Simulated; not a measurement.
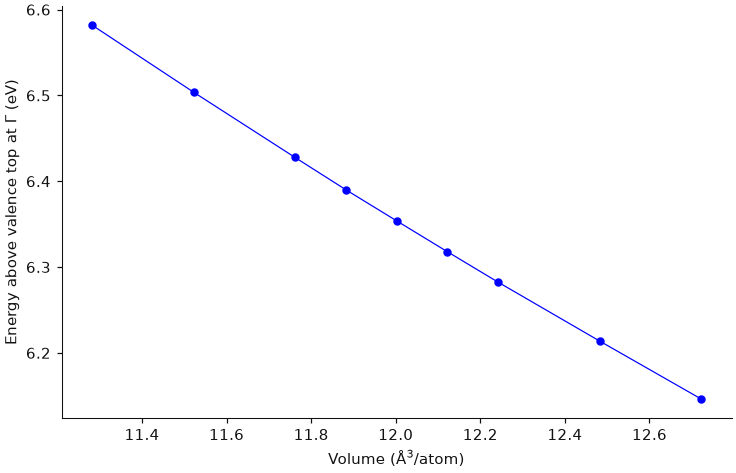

Lowest conduction level at Γ, counted from the valence-band top at Z. In reduced coordinates of the cell that was run, Z is (0.5, 0.5, 0.5).

System: NaHF₂, space group R-3m (No. 166), 4 atoms in the primitive cell. The cell is scaled at fixed shape and fractional positions. At 12.00 Å³/atom, a = 3.457 Å, c = 13.917 Å (hexagonal axes). Method: LDA, built-in PAW set, no spin polarisation, no spin-orbit coupling, 10×10×10 k mesh, 420 eV cutoff, Fermi-Dirac smearing of 0.02 eV.

Q: How does this level move from 11.28 Å³/atom to 12.72 Å³/atom?

A: Γ falls by 0.43 eV.

Q: What is the deformation potential dE/d ln V?

A: A straight line against ln V has a slope of −3.6 eV at Γ.

The values:
| volume | Γ (eV) | pressure (GPa) |
| --- | --- | --- |
| 11.28 Å³/atom | 6.58 | −4.5 |
| 11.52 Å³/atom | 6.50 | −5.4 |
| 11.76 Å³/atom | 6.43 | −6.3 |
| 11.88 Å³/atom | 6.39 | −6.7 |
| 12.00 Å³/atom | 6.35 | −7.0 |
| 12.12 Å³/atom | 6.32 | −7.4 |
| 12.24 Å³/atom | 6.28 | −7.7 |
| 12.48 Å³/atom | 6.21 | −8.3 |
| 12.72 Å³/atom | 6.15 | −8.8 |

The PAW data sets were made with another functional. LDA, GGA and most meta-GGA functionals understate gaps.

Cost: 9 timed runs behind this (inputs of 4 atoms) took 3.8 to 30 s of wall time each (median 4.6 s), on one thread of Arm Neoverse V1 or Arm Neoverse V2. Launch command: `dft run input.yaml --threads 1 --pin off --max-ram 4096MiB --backend cpu --events-out ev --progress --plain --runs-dir out`. The hosts were shared with other jobs. The program was a development build.
